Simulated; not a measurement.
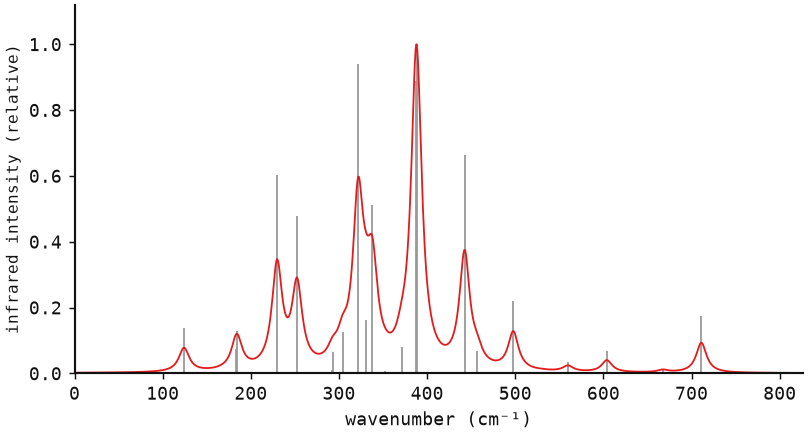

The picture above shows the infrared spectrum of the zone-centre phonons for ZrO₂, space group Pca2_1 (No. 29). Lines are broadened by Lorentzians of 14 cm⁻¹ full width; the spectrum is scaled to its strongest line. These are zero-field (TO) frequencies; inactive modes don't show.

Starting cell:
```
CELL_PARAMETERS angstrom
5.25671 0.00000 0.00000
0.00000 5.05009 0.00000
0.00000 0.00000 5.07050
ATOMIC_POSITIONS crystal
Zr 0.96864 0.73278 0.75268
Zr 0.03136 0.26722 0.25268
Zr 0.46864 0.26722 0.75268
Zr 0.53136 0.73278 0.25268
O 0.63285 0.92996 0.89133
O 0.36715 0.07004 0.39133
O 0.13285 0.07004 0.89133
O 0.86715 0.92996 0.39133
O 0.76795 0.46182 0.99999
O 0.23205 0.53818 0.49999
O 0.26795 0.53818 0.99999
O 0.73205 0.46182 0.49999
```

How it was computed, with an electronic-structure code: perturbation theory at the zone centre of a relaxed insulator, optical modes (intensities summed over a level), dielectric tensors and Born charges, a negative frequency is imaginary, spin-unpolarised plane waves. Level: PBEsol.

periodic directions 3; potentials PAW; wave cutoff 420 eV; k mesh 4×4×4.

Q: Which are the strongest infrared lines?

A: The strongest infrared line is at 388.6 cm⁻¹, followed by 321.7 (94 % of it), 387.1 (89 % of it) and 442.5 (66 % of it).

The computed values:

| frequency (cm⁻¹) | infrared ((debye/Å)²/amu) |
| --- | --- |
| 124.2 | 7.77 |
| 166.0 | 0 |
| 166.3 | 0.083 |
| 183.3 | 0 |
| 183.5 | 4.1 |
| 184.4 | 7.28 |
| 192.2 | 0 |
| 229.8 | 33.8 |
| 252.4 | 26.8 |
| 291.9 | 0.493 |
| 293.1 | 3.62 |
| 299.7 | 0 |
| 304.1 | 7.1 |
| 321.7 | 52.8 |
| 330.2 | 9.13 |
| 338.0 | 28.8 |
| 351.9 | 0.417 |
| 371.1 | 4.47 |
| 387.1 | 49.9 |
| 387.6 | 0 |
| 388.6 | 56.1 |
| 442.5 | 37.2 |
| 456.7 | 3.87 |
| 460.7 | 0 |
| 497.7 | 12.4 |
| 529.8 | 0.103 |
| 553.6 | 0 |
| 559.8 | 1.87 |
| 603.9 | 3.88 |
| 623.8 | 0 |
| 654.8 | 0 |
| 667.4 | 0.778 |
| 711.1 | 9.84 |

Run time: the PBEsol phonon run behind this took 3.5 min on 4 threads of Arm Neoverse V1, with a peak memory of 1.8 GiB. Launch command: `dft run input.yaml --threads 4 --pin off --max-ram 7372MiB --backend cpu --events-out ev --progress --plain --runs-dir out`. The host was shared, and the program was a development build.
